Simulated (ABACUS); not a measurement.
Geometry relaxation, with input and output: I (part 2 of 2)

I (1 atom in the cell); Kohn-Sham DFT of a periodic cell, HCTH407, SG15 ONCV 1.2 PBE, no spin polarisation (ABACUS 3.10.1); cutoff 966 eV, 7×7×7 k-mesh, fermi-dirac of 0.05 eV. The structure derives from a Materials Project entry.

Geometry of the input (Å; fractional positions):
```
0.0000  2.3656  3.9098
2.1922  0.0000  3.9098
2.1922  2.3656  0.0000
I  0.0000  0.0000  0.0000
```

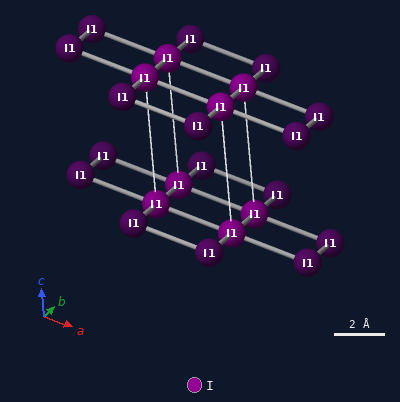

**Figure 1.** The geometry at step 11 of the log (ball-and-stick view of the reduced cell, seen slightly off an axis; neighbours outside the cell are drawn fainter; atoms are numbered from 1 in the order of the input).

Output, continued
```
----------------------------------------------------------
 E_KohnSham     -199.2858403985      -2711.4229601378
 E_Harris       -199.3641477955      -2712.4883869323
 E_Fermi        0.2440848852         3.3209452347
----------------------------------------------------------

 PW ALGORITHM --------------- ION=   1  ELEC=   3--------------------------------

 Density error is 2.23241877708e-05
                          Error Threshold = 2.6829280282e-06
----------------------------------------------------------
     Energy           Rydberg                 eV
----------------------------------------------------------
 E_KohnSham     -199.2859264192      -2711.4241305100
 E_Harris       -199.2933865674      -2711.5256310335
 E_Fermi        0.2409451507         3.2782269556
----------------------------------------------------------

 PW ALGORITHM --------------- ION=   1  ELEC=   4--------------------------------

 Density error is 1.79043101393e-06
                          Error Threshold = 1.31318751593e-07
----------------------------------------------------------
     Energy           Rydberg                 eV
----------------------------------------------------------
 E_KohnSham     -199.2859361915      -2711.4242634688
 E_Harris       -199.2860741700      -2711.4261407623
 E_Fermi        0.2407434359         3.2754824839
----------------------------------------------------------

 PW ALGORITHM --------------- ION=   1  ELEC=   5--------------------------------

 Density error is 6.0959692675e-08
                          Error Threshold = 1.05319471407e-08
----------------------------------------------------------
     Energy           Rydberg                 eV
----------------------------------------------------------
 E_KohnSham     -199.2859369026      -2711.4242731439
 E_Harris       -199.2845859527      -2711.4058925279
 E_Fermi        0.2407550255         3.2756401692
----------------------------------------------------------

 PW ALGORITHM --------------- ION=   1  ELEC=   6--------------------------------

 Density error is 3.44736712897e-09
                          Error Threshold = 3.585864275e-10
----------------------------------------------------------
     Energy           Rydberg                 eV
----------------------------------------------------------
 E_KohnSham     -199.2859369419      -2711.4242736788
 E_KS(sigma->0) -199.2855946403      -2711.4196164258
 E_Harris       -199.2859318014      -2711.4242037383
 E_band         -31.5319191113       -429.0137687891
 E_one_elec     -137.1790388471      -1866.4165744839
 E_Hartree      66.0247005020        898.3121355704
 E_xc           -20.2526586054       -275.5515566827
 E_Ewald        -107.8782553880      -1467.7589635766
 E_entropy(-TS) -0.0006846033        -0.0093145059
 E_descf        0.0000000000         0.0000000000
 E_exx          0.0000000000         0.0000000000
 E_Fermi        0.2407950781         3.2761851128
----------------------------------------------------------

 charge density convergence is achieved
 final etot is -2711.4242737 eV
 EFERMI = 3.2761851128 eV

 STATE ENERGY(eV) AND OCCUPATIONS    NSPIN == 1
 1/16 kpoint (Cartesian) = 0.0000 0.0000 0.0000 (3727 pws)
       1       -42.0084     0.00583090
       2       -42.0023     0.00583090
       3       -41.7389     0.00583090
       4       -41.7307     0.00583090
       5       -41.6515     0.00583090
       6       -9.79725     0.00583090
       7        1.22013     0.00583090
       8        4.02559    1.80503e-09
       9        4.13097    2.19364e-10
      10        7.87776    6.26575e-43
      11        11.1970    9.25251e-72
      12        11.5800    4.35849e-75
      13        16.2600        0.00000

 2/16 kpoint (Cartesian) = 0.030773 0.029890 0.014474 (3741 pws)
       1       -42.0061      0.0466472
       2       -42.0030      0.0466472
       3       -41.7392      0.0466472
       4       -41.7310      0.0466472
       5       -41.6506      0.0466472
       6       -9.63559      0.0466472
       7        1.33945      0.0466472
       8        2.74603      0.0466461
       9        4.20417    4.05948e-10
      10        8.28327    1.50599e-45
      11        11.5735    3.97049e-74
      12        13.2179    2.07280e-88
      13        13.5495        0.00000

 3/16 kpoint (Cartesian) = 0.061545 0.059779 0.028948 (3747 pws)
       1       -42.0046      0.0466472
       2       -42.0008      0.0466472
       3       -41.7402      0.0466472
       4       -41.7316      0.0466472
       5       -41.6485      0.0466472
       6       -9.22399      0.0466472
       7       0.646896      0.0466472
       8        1.64981      0.0466472
       9        4.50539    9.81874e-13
      10        9.22511    9.93376e-54
      11        11.3640    2.62227e-72
      12        12.1538    3.62005e-79
      13        16.1647        0.00000

 4/16 kpoint (Cartesian) = 0.092318 0.089669 0.043421 (3740 pws)
       1       -42.0058      0.0466472
       2       -41.9966      0.0466472
       3       -41.7410      0.0466472
       4       -41.7320      0.0466472
       5       -41.6468      0.0466472
       6       -8.82534      0.0466472
       7      -0.720932      0.0466472
       8        1.94745      0.0466472
       9        4.77550    4.42543e-15
      10        9.23951    7.44805e-54
      11        11.8441    1.77227e-76
      12        12.8117    6.99141e-85
      13        14.2336        0.00000

 5/16 kpoint (Cartesian) = 0.0000 0.0000 0.028948 (3735 pws)
       1       -42.0084      0.0116618
       2       -42.0023      0.0116618
       3       -41.7389      0.0116618
       4       -41.7307      0.0116618
       5       -41.6515      0.0116618
       6       -9.79188      0.0116618
       7        1.09776      0.0116618
       8        4.02060    3.98922e-09
       9        4.12615    4.83163e-10
      10        8.29588    2.92587e-46
      11        11.1747    2.89316e-71
      12        11.5374    2.04651e-74
      13        16.2459        0.00000

 6/16 kpoint (Cartesian) = 0.030773 0.029890 0.043421 (3745 pws)
       1       -42.0061      0.0466472
       2       -42.0030      0.0466472
       3       -41.7392      0.0466472
       4       -41.7310      0.0466472
       5       -41.6506      0.0466472
       6       -9.62639      0.0466472
       7        1.13962      0.0466472
       8        2.74003      0.0466462
       9        4.19594    4.78595e-10
      10        9.02418    5.52487e-52
      11        11.5195    1.16970e-73
      12        13.1187    1.50554e-87
      13        13.9316        0.00000

[... levels at 10 further k points ...]

------------------------------------------------------------------------------------------
 TOTAL-FORCE (eV/Angstrom)
------------------------------------------------------------------------------------------
                        I1         0.0000000000         0.0000000000         0.0000000000
------------------------------------------------------------------------------------------

----------------------------------------------------------------
 TOTAL-STRESS (KBAR)
----------------------------------------------------------------
        -0.1696896628         0.0000000000        -0.0000000000
        -0.0000000000        -0.3154805808         0.0000000000
         0.0000000000         0.0000000000         0.1896695271
----------------------------------------------------------------
 TOTAL-PRESSURE: -0.098500 KBAR

 --------------------------------------------
 !FINAL_ETOT_IS -2711.4242736787568901 eV
 --------------------------------------------
```

File opt.log
```
      Step          Energy          fmax
BFGS:    0    -2711.299145        0.828218
BFGS:    1    -2711.321705        0.780212
BFGS:    2    -2711.369566        0.512278
BFGS:    3    -2711.381042        0.434718
BFGS:    4    -2711.397549        0.444390
BFGS:    5    -2711.406808        0.373995
BFGS:    6    -2711.420250        0.067002
BFGS:    7    -2711.420904        0.033559
BFGS:    8    -2711.380048        0.846666
BFGS:    9    -2711.420360        0.162591
BFGS:   10    -2711.406932        0.515377
BFGS:   11    -2711.420195        0.209977
BFGS:   12    -2711.421328        0.226831
BFGS:   13    -2711.420481        0.212179
BFGS:   14    -2711.420704        0.210429
BFGS:   15    -2711.412701        0.190665
BFGS:   16    -2711.422711        0.126257
BFGS:   17    -2711.423549        0.106218
BFGS:   18    -2711.407481        0.202561
BFGS:   19    -2711.424091        0.073753
BFGS:   20    -2711.424157        0.059091
BFGS:   21    -2711.424274        0.010781
```

Standard output
```
ABACUS v3.10.1

               Atomic-orbital Based Ab-initio Computation at UStc

 dft_functional readin is: GGA_XC_HCTH_407
 dft_functional in pseudopot file is: PBE
 Please make sure this is what you need

%%%%%%%%%%%%%%%%%%%%%%%%%%%%%%%%%%%%%%%%%%%%%%%%%%%%%%%%%%%%%%%%%%%%%%%%%%%%%%%%%%%%%%%%%%%%%%%%%%%%%%%%%
 Warning: the number of valence electrons in pseudopotential > 7 for I: [Kr] 4d10 5s2 5p5
 Pseudopotentials with additional electrons can yield (more) accurate outcomes, but may be less efficient.
 If you're confident that your chosen pseudopotential is appropriate, you can safely ignore this warning.
%%%%%%%%%%%%%%%%%%%%%%%%%%%%%%%%%%%%%%%%%%%%%%%%%%%%%%%%%%%%%%%%%%%%%%%%%%%%%%%%%%%%%%%%%%%%%%%%%%%%%%%%%

 UNIFORM GRID DIM        : 60 * 60 * 36
 UNIFORM GRID DIM(BIG)   : 60 * 60 * 36
func,idGGA_XC_HCTH_407 164
 ---------------------------------------------------------
 Self-consistent calculations for electrons
 ---------------------------------------------------------
 SPIN    KPOINTS         PROCESSORS  THREADS
 1       64              4           4
 ---------------------------------------------------------
 Use plane wave basis
 ---------------------------------------------------------
 ELEMENT NATOM       XC
 I       1
 ---------------------------------------------------------
 Initial plane wave basis and FFT box
 ---------------------------------------------------------
 -------------------------------------------
 SELF-CONSISTENT :
 -------------------------------------------
 START CHARGE      : atomic
 ITER       ETOT/eV          EDIFF/eV         DRHO
 DA1     -2.71141651e+03   0.00000000e+00   7.3286e-03
 DA2     -2.71142296e+03  -6.45170959e-03   4.5610e-04
 DA3     -2.71142413e+03  -1.17037219e-03   2.2324e-05
 DA4     -2.71142426e+03  -1.32958780e-04   1.7904e-06
 DA5     -2.71142427e+03  -9.67513018e-06   6.0960e-08
 DA6     -2.71142427e+03  -5.34846691e-07   3.4474e-09
----------------------------------------------------------------
 TOTAL-STRESS (KBAR)
----------------------------------------------------------------
        -0.1696896628         0.0000000000        -0.0000000000
        -0.0000000000        -0.3154805808         0.0000000000
         0.0000000000         0.0000000000         0.1896695271
----------------------------------------------------------------
 TOTAL-PRESSURE: -0.098500 KBAR
```

Trajectory as extended XYZ (Å, eV, eV/Å), 22 frames, from step=0 to step=21
```
1
Lattice="0.0000 2.3656 3.9098 2.1922 0.0000 3.9098 2.1922 2.3656 0.0000" Properties=species:S:1:pos:R:3:forces:R:3 step=0 energy=-2711.29914 pressure_GPa=3.02
I     0.0000    0.0000    0.0000    0.0000   0.0000   0.0000
1
Lattice="0.0000 2.3880 3.9564 2.2176 0.0000 3.9564 2.2176 2.3880 0.0000" Properties=species:S:1:pos:R:3:forces:R:3 step=1 energy=-2711.32170 pressure_GPa=2.21
I     0.0000    0.0000    0.0000    0.0000   0.0000   0.0000
1
Lattice="-0.0000 2.4563 4.1701 2.3052 -0.0000 4.1701 2.3052 2.4563 0.0000" Properties=species:S:1:pos:R:3:forces:R:3 step=2 energy=-2711.36957 pressure_GPa=0.18
I     0.0000    0.0000    0.0000    0.0000   0.0000   0.0000
1
Lattice="-0.0000 2.4667 4.2736 2.3297 0.0000 4.2736 2.3297 2.4667 0.0000" Properties=species:S:1:pos:R:3:forces:R:3 step=3 energy=-2711.38104 pressure_GPa=-0.13
I     0.0000    0.0000    0.0000    0.0000   0.0000   0.0000
1
Lattice="-0.0000 2.4700 4.5503 2.3725 0.0000 4.5503 2.3725 2.4700 -0.0000" Properties=species:S:1:pos:R:3:forces:R:3 step=4 energy=-2711.39755 pressure_GPa=-0.57
I     0.0000    0.0000    0.0000    0.0000   0.0000   0.0000
1
Lattice="-0.0000 2.4493 4.6946 2.3754 0.0000 4.6946 2.3754 2.4493 0.0000" Properties=species:S:1:pos:R:3:forces:R:3 step=5 energy=-2711.40681 pressure_GPa=-0.48
I     0.0000    0.0000    0.0000    0.0000   0.0000   0.0000
1
Lattice="0.0000 2.3310 5.7340 2.3965 -0.0000 5.7340 2.3965 2.3310 0.0000" Properties=species:S:1:pos:R:3:forces:R:3 step=6 energy=-2711.42025 pressure_GPa=-0.09
I     0.0000    0.0000    0.0000    0.0000   0.0000   0.0000
1
Lattice="0.0000 2.3186 5.8249 2.3944 -0.0000 5.8249 2.3944 2.3186 0.0000" Properties=species:S:1:pos:R:3:forces:R:3 step=7 energy=-2711.42090 pressure_GPa=0.02
I     0.0000    0.0000    0.0000    0.0000   0.0000   0.0000
1
Lattice="-0.0000 2.1690 7.1146 2.3707 0.0000 7.1146 2.3707 2.1690 0.0000" Properties=species:S:1:pos:R:3:forces:R:3 step=8 energy=-2711.38005 pressure_GPa=1.17
I     0.0000    0.0000    0.0000    0.0000   0.0000   0.0000
1
Lattice="-0.0000 2.3011 5.9645 2.3915 -0.0000 5.9645 2.3915 2.3011 -0.0000" Properties=species:S:1:pos:R:3:forces:R:3 step=9 energy=-2711.42036 pressure_GPa=-0.04
I     0.0000    0.0000    0.0000    0.0000   0.0000   0.0000
1
Lattice="-0.0000 2.4558 4.8833 2.4145 0.0000 4.8833 2.4145 2.4558 0.0000" Properties=species:S:1:pos:R:3:forces:R:3 step=10 energy=-2711.40693 pressure_GPa=-0.87
I     0.0000    0.0000    0.0000    0.0000   0.0000   0.0000
1
Lattice="-0.0000 2.3670 5.4629 2.4011 0.0000 5.4629 2.4011 2.3670 -0.0000" Properties=species:S:1:pos:R:3:forces:R:3 step=11 energy=-2711.42019 pressure_GPa=-0.45
I     0.0000    0.0000    0.0000    0.0000   0.0000   0.0000
1
Lattice="-0.0000 2.3769 5.3894 2.4017 -0.0000 5.3894 2.4017 2.3769 -0.0000" Properties=species:S:1:pos:R:3:forces:R:3 step=12 energy=-2711.42133 pressure_GPa=-0.33
I     0.0000    0.0000    0.0000    0.0000   0.0000   0.0000
1
Lattice="0.0000 2.3689 5.4446 2.4000 -0.0000 5.4446 2.4000 2.3689 -0.0000" Properties=species:S:1:pos:R:3:forces:R:3 step=13 energy=-2711.42048 pressure_GPa=-0.46
I     0.0000    0.0000    0.0000    0.0000   0.0000   0.0000
1
Lattice="0.0000 2.3696 5.4349 2.3989 -0.0000 5.4349 2.3989 2.3696 -0.0000" Properties=species:S:1:pos:R:3:forces:R:3 step=14 energy=-2711.42070 pressure_GPa=-0.46
I     0.0000    0.0000    0.0000    0.0000   0.0000   0.0000
1
Lattice="0.0000 2.4250 4.6659 2.3060 -0.0000 4.6659 2.3060 2.4250 -0.0000" Properties=species:S:1:pos:R:3:forces:R:3 step=15 energy=-2711.41270 pressure_GPa=0.06
I     0.0000    0.0000    0.0000    0.0000   0.0000   0.0000
1
Lattice="0.0000 2.3889 5.1130 2.3577 -0.0000 5.1130 2.3577 2.3889 -0.0000" Properties=species:S:1:pos:R:3:forces:R:3 step=16 energy=-2711.42271 pressure_GPa=-0.27
I     0.0000    0.0000    0.0000    0.0000   0.0000   0.0000
1
Lattice="0.0000 2.3935 5.0286 2.3455 -0.0000 5.0286 2.3455 2.3935 -0.0000" Properties=species:S:1:pos:R:3:forces:R:3 step=17 energy=-2711.42355 pressure_GPa=-0.23
I     0.0000    0.0000    0.0000    0.0000   0.0000   0.0000
1
Lattice="-0.0000 2.4206 4.5575 2.2761 -0.0000 4.5575 2.2761 2.4206 -0.0000" Properties=species:S:1:pos:R:3:forces:R:3 step=18 energy=-2711.40748 pressure_GPa=0.32
I     0.0000    0.0000    0.0000    0.0000   0.0000   0.0000
1
Lattice="0.0000 2.3961 4.9449 2.3315 -0.0000 4.9449 2.3315 2.3961 -0.0000" Properties=species:S:1:pos:R:3:forces:R:3 step=19 energy=-2711.42409 pressure_GPa=-0.13
I     0.0000    0.0000    0.0000    0.0000   0.0000   0.0000
1
Lattice="0.0000 2.3952 4.9351 2.3282 -0.0000 4.9351 2.3282 2.3952 -0.0000" Properties=species:S:1:pos:R:3:forces:R:3 step=20 energy=-2711.42416 pressure_GPa=-0.10
I     0.0000    0.0000    0.0000    0.0000   0.0000   0.0000
1
Lattice="0.0000 2.3898 4.9350 2.3212 -0.0000 4.9350 2.3212 2.3898 0.0000" Properties=species:S:1:pos:R:3:forces:R:3 step=21 energy=-2711.42427 pressure_GPa=-0.01
I     0.0000    0.0000    0.0000    0.0000   0.0000   0.0000
```

Summary

```json
{"quantity": "outcome", "value": "converged"}
{"quantity": "space group (tolerance 0.01 Å)", "value": "Fmmm (69)"}
{"quantity": "electrons treated", "value": "17"}
{"quantity": "free energy", "value": "−2711.4243 eV"}
{"quantity": "Fermi energy", "value": "3.276 eV"}
{"quantity": "gap on the k-point mesh", "value": "none (metallic)"}
{"quantity": "pressure", "value": "−0.01 GPa"}
{"quantity": "final volume", "value": "54.75 Å³"}
{"quantity": "largest force (length of the vector) at the end", "value": "under 0.001 eV/Å"}
{"quantity": "final cell", "value": "a = 5.483 Å, b = 5.454 Å, c = 3.331 Å, α = 72.75°, β = 71.78°, γ = 35.47°"}
{"quantity": "hardware", "value": "4 threads of Intel Xeon (Granite Rapids), 16 GiB of memory available, shared host"}
```

Notes

The cell holds an odd number of electrons but the run has no spin polarisation.
